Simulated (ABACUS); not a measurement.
# PrSb: 7 runs along one coordinate

System: PrSb (Fm-3m, 2 atoms in the cell).
Method: Kohn-Sham DFT of a periodic cell, PBE, PseudoDojo NC SR 0.4.1 PBE standard, lanthanides 3+ (f in core), spin-polarised (ABACUS 3.10.1).

The 7 runs differ only in the geometry, by an even scaling of the cell at fixed fractional positions. The structure derives from an entry of the Crystallography Open Database.

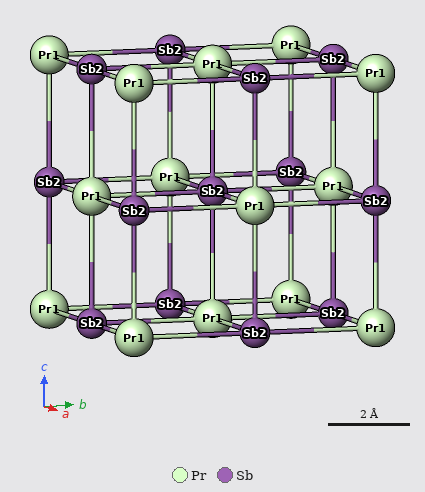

Figure 1. The structure of run 4 (ball-and-stick view of the cell 4 times as large as that of the calculation, set on its symmetry axes, seen slightly off an axis; atoms are numbered from 1 in the order of the input).

### The input of run 4
```
INPUT_PARAMETERS
suffix              PrSb
calculation         scf
basis_type          pw
pseudo_dir          ./
symmetry            1
dft_functional      pbe
ecutwfc             81
pseudo_rcut         10
nspin               2
nbands              17
ks_solver           dav
smearing_method     fd
smearing_sigma      0.00367493
scf_thr             1e-08
scf_nmax            100
mixing_type         broyden
mixing_beta         0.4
cal_force           1
cal_stress          1
kpar                4
```

### File STRU of run 4
```
ATOMIC_SPECIES
Pr 140.9077 Pr.upf
Sb 121.7600 Sb.upf

LATTICE_CONSTANT
1.8897261246

LATTICE_VECTORS
0.0000000000 3.1805000000 3.1805000000
3.1805000000 0.0000000000 3.1805000000
3.1805000000 3.1805000000 0.0000000000

ATOMIC_POSITIONS
Direct

Pr
0.0
1
0.0000000000 0.0000000000 0.0000000000 1 1 1 mag 0

Sb
0.0
1
0.5000000000 0.5000000000 0.5000000000 1 1 1 mag 0
```

### File KPT of run 4
```
K_POINTS
0
Gamma
7 7 7 0 0 0
```

Command:
```bash
OMP_NUM_THREADS=1 mpirun -np 4 abacus > log
```

Run 5 differs from it as follows:
```diff
-0.0000000000 3.1805000000 3.1805000000
-3.1805000000 0.0000000000 3.1805000000
-3.1805000000 3.1805000000 0.0000000000
+0.0000000000 3.2015635278 3.2015635278
+3.2015635278 0.0000000000 3.2015635278
+3.2015635278 3.2015635278 0.0000000000
```

### Results, with one run withheld

```tsv
run	volume per atom (Å³)	free energy per atom, from the lowest run given (meV)	pressure (GPa)
1	30.242	56.70	6.41
2	30.886	34.15	4.79
3	31.529	17.76	3.33
4	32.173	6.95	2.01
5	32.816	?	?
6	33.460	0.00	−0.27
7	34.103	2.98	−1.26
```

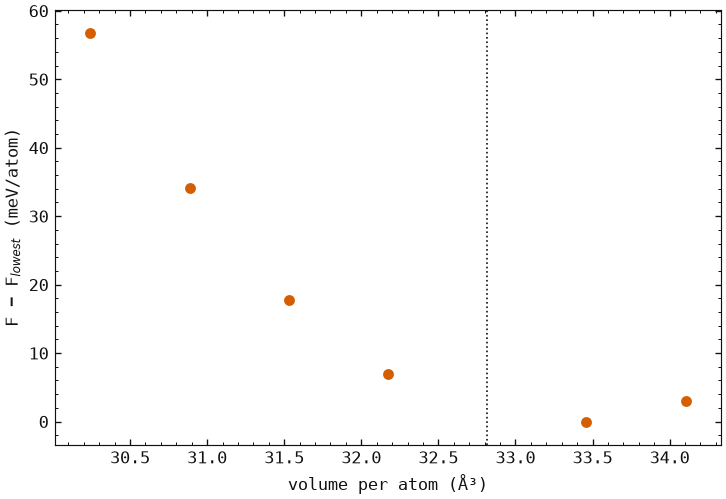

Figure 2. Free energy per atom of the runs given; the dotted line marks run 5.

What should run 5 give?

A cubic polynomial in V^(−2/3) (the Birch–Murnaghan form), fitted to the 6 runs given, misses them by at most 0.01 meV per atom. With x = V^(−2/3) − 0.09918 Å⁻², it reads F = 9.1009 + 7114.2 x + 1.3739e+06 x² + 51727 x³ (meV per atom). At run 5 it gives 1.18 meV per atom, and the run itself gives 1.18. The slope of the fit gives a pressure −dF/dV of 0.85 GPa there, and the run prints 0.81 GPa. The fit has its minimum at 33.312 Å³ per atom, where V d²F/dV² gives 54.8 GPa: the bulk modulus at this level, since symmetry fixes the shape and the positions.

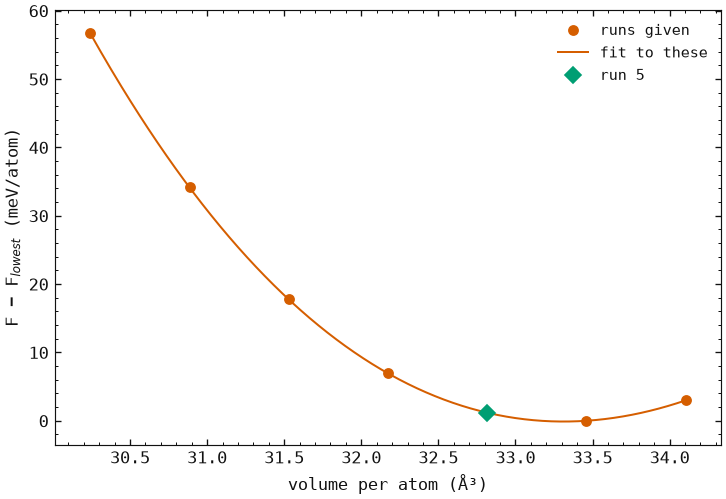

Figure 3. The fit and the withheld run.

### Some lines of the output (run 5)
```
[...]
 E_Fermi        0.7418565349         10.0934759726
 E_Fermi        0.7426393716         10.1041270127
 E_Fermi        0.7444227755         10.1283914680
 E_Fermi        0.7449195140         10.1351499415
 E_Fermi        0.7451787558         10.1386771076
 E_Fermi        0.7453025128         10.1403609075
 E_Fermi        0.7452918933         10.1402164214
 E_Fermi        0.7452888604         10.1401751579
 E_KS(sigma->0) -255.7784549414      -3480.0444128396
 E_Fermi        0.7452925719         10.1402256552
 final etot is -3480.0463271 eV
 EFERMI = 10.140225655 eV
 TOTAL-PRESSURE: 8.149763 KBAR
 !FINAL_ETOT_IS -3480.0463270660516173 eV
```

Notes: Points of doubt noted for this run: f electrons in core.

Cost: 7 timed runs behind this (PBE equation of state; inputs of 2 atoms) needed 15 to 20 s of wall time each (median 18 s), on 4 MPI ranks of Intel Xeon Platinum 8488C (Sapphire Rapids). The hosts were shared with other jobs, which can slow a run.
